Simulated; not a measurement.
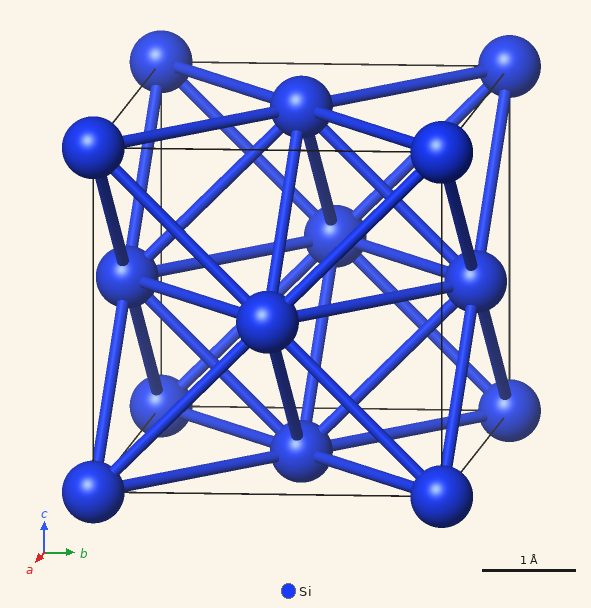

The figure gives a ball-and-stick picture of the atoms, viewed slightly off an axis. The edges of the drawn cell (a repeat of the simulation cell) are marked.

Si, a = 3.82 Å, b = 3.82 Å, c = 3.82 Å, α = 87.99°, β = 90.00°, γ = 90.00°.

Level of theory and settings: DFT PBEsol, scalar-relativistic, plane waves, PAW, cutoff 420 eV, k-points about 0.13 Å⁻¹ apart, Gaussian smearing of 0.15 eV, no spin polarisation.

**Is it conducting or gapped at this level?**

No gap: in this calculation bands cross the Fermi level.

**Which way would the volume go on relaxing?**

The computed pressure is 0.7 GPa (compressed: it would expand).

Provenance: a structure listed in the Materials Project. The cell was then strained or its atoms displaced on purpose. It was run through an electronic-structure code as a DFT input.

Cost: the PBEsol single point behind this took 16 s of wall time on one thread (processor not recorded). The program was a development build.
